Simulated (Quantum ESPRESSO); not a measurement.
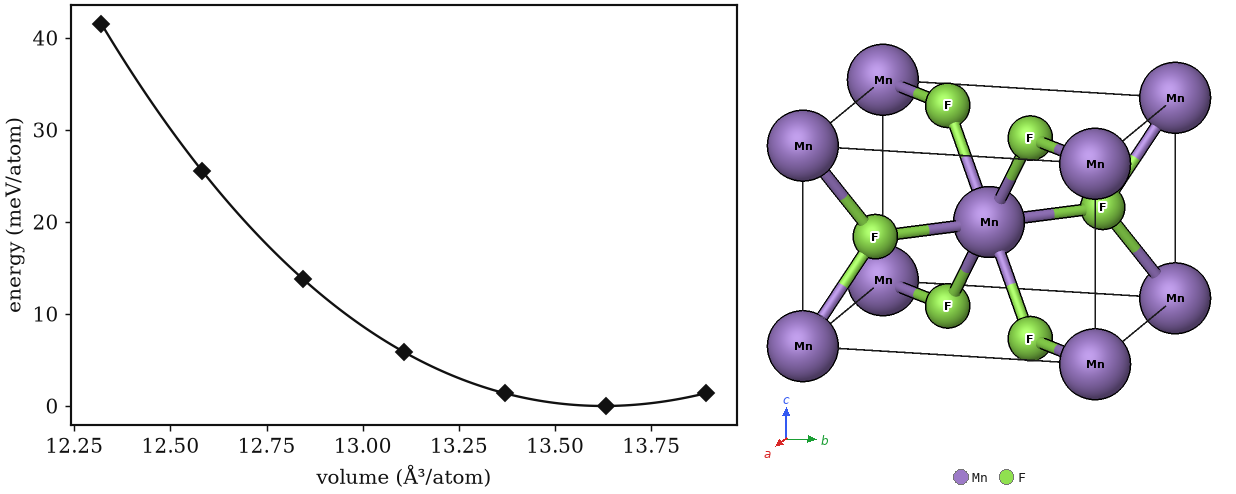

The picture above shows the energy against volume for MnF₂, space group P4_2/mnm (No. 136). The conventional cell is drawn beside the plot.

Structure:
```cif
data_structure
_symmetry_space_group_name_H-M 'P 1'
_symmetry_Int_Tables_number 1
_cell_length_a 4.8738
_cell_length_b 4.8738
_cell_length_c 3.3107
_cell_angle_alpha 90.000
_cell_angle_beta 90.000
_cell_angle_gamma 90.000
_cell_volume 78.64
loop_
_atom_site_label
_atom_site_type_symbol
_atom_site_fract_x
_atom_site_fract_y
_atom_site_fract_z
_atom_site_occupancy
Mn1 Mn 0.50000 0.50000 0.50000 1
Mn2 Mn 0.00000 0.00000 0.00000 1
F1 F 0.80530 0.19470 0.50000 1
F2 F 0.69470 0.69470 0.00000 1
F3 F 0.19470 0.80530 0.50000 1
F4 F 0.30530 0.30530 0.00000 1
```

Method: plane-wave DFT, collinear spins; energies at scaled volumes of the given cell, shape and fractions fixed, counted from the fit's minimum, third-order Birch-Murnaghan fit (Quantum ESPRESSO 7.5). Level: PBE, collinear spin.

| setting | value |
| --- | --- |
| k mesh | 6×6×8 |
| occupations | Fermi–Dirac |
| smearing width | 0.05 eV |
| potentials | SSSP 1.3 efficiency PBE |
| wave cutoff | 884.4 eV |
| density cutoff | 10610 eV |

From this curve and the settings, what does the calculation give for the pressure at the same points?

The pressure falls from 11.22 GPa at volume 12.32 Å³/atom to −1.57 GPa at 13.89 Å³/atom, and changes sign near 13.63 Å³/atom.

| volume (Å³/atom) | pressure (GPa) |
| --- | --- |
| 12.32 | 11.22 |
| 12.58 | 8.48 |
| 12.84 | 6.01 |
| 13.11 | 3.80 |
| 13.37 | 1.81 |
| 13.63 | 0.02 |
| 13.89 | −1.57 |

Caveats: the atomic fractions, and in a volume scan the shape, are frozen while scaling, which makes layered, chain and framework solids too stiff.

The PBE equation of state behind this (6 atoms in its input) needed 19 min (wall time) on 2 MPI ranks of Intel Xeon Platinum 8488C (Sapphire Rapids). The command was `OMP_NUM_THREADS=1 mpirun -n 2 pw.x -nk 2 -in pw.in > pw.out`. The host was shared with other jobs, which can slow a run.
